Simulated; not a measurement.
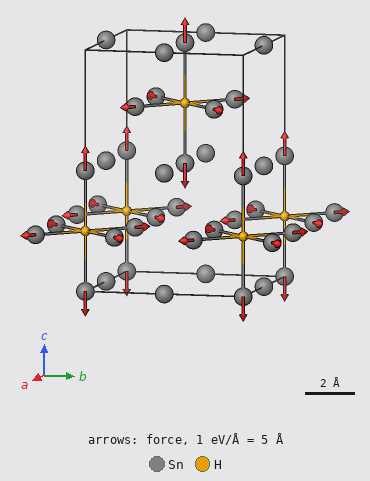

Starting geometry of solid Sn8H (set up in I4/mmm) (coarse preliminary run) with the computed forces as red arrows. A ball-and-stick model of the conventional cell (2 times the calculation's cell), seen slightly off an axis. Lengths and directions refer to the drawn axes.

Case: 1 H put on empty site 1 of 8 host cells, relaxed.

Method: DFT PBE, scalar-relativistic, plane waves, PAW.

The input:
```yaml
crystal:
  lattice:
    - [-3.3503794922, 3.3503794922, 4.9956806595]
    - [3.3503794922, -3.3503794922, 4.9956806595]
    - [3.3503794922, 3.3503794922, -4.9956806595]
  atoms:
    - { symbol: Sn, position: [0.0, 0.0, 0.0] }
    - { symbol: Sn, position: [0.0, 0.0, 0.5] }
    - { symbol: Sn, position: [0.0, 0.5, 0.0] }
    - { symbol: Sn, position: [0.0, 0.5, 0.5] }
    - { symbol: Sn, position: [0.5, 0.0, 0.0] }
    - { symbol: Sn, position: [0.5, 0.0, 0.5] }
    - { symbol: Sn, position: [0.5, 0.5, 0.0] }
    - { symbol: Sn, position: [0.5, 0.5, 0.5] }
    - { symbol: H, position: [0.25, 0.25, 0.0] }
basis:
  ecutwfc: 420
kpoints:
  mp_grid: { grid: [4, 4, 4] }
hamiltonian:
  xc: pbe
scf:
  occupations: { method: gaussian, width: 0.1 }
output:
  forces: true
  stress: true
  eigenvalues: true
relax:
  adjacent_minimum: "off"
  f_tol: 0.0325
  max_steps: 70
  cell: { stress_tol: 0.24 }
```

Command:
```bash
dft run input.yaml --threads 2 --pin off --max-ram 5120MiB --backend cpu --events-out ev --progress --plain --runs-dir out
```

What follows when this structure is relaxed?

Answer. It isn't relaxed: the largest force vector, on Sn atoms, is 0.21 eV/Å. The final displacements follow the starting forces only in part (cosine between the two patterns 0.38). Over 6 accepted moves (9 points after the start) the energy falls by 6.3 meV per atom. Largest force component: 0.21 eV/Å at the start, 0.0027 eV/Å at the end. Pressure: 0.74 GPa at the start and −0.01 GPa at the end. The line search rejected the trial steps at points 2, 5 of the run, counted from 0. At 1 point the geometry stayed and the basis and grid were re-selected for the new cell (energy shift of 0.1 meV per atom at most each time). The largest moves relative to the cell, 0.29 Å, are those of Sn1 and Sn7. Sn7 goes along +c. H stays in place. The volume changes by +1.9 %, with a = b 6.701 → 6.805 Å (+1.6 %), c 9.991 → 9.871 Å (−1.2 %). Near-neighbour distances that change, for instance: Sn1–H9 2.498 → 2.761 Å, Sn2–H9 2.369 → 2.318 Å. The space group stays I4/mmm (No. 139). Cost: 73 s on 2 threads of Arm Neoverse V1 (shared host), peak memory 0.61 GiB.
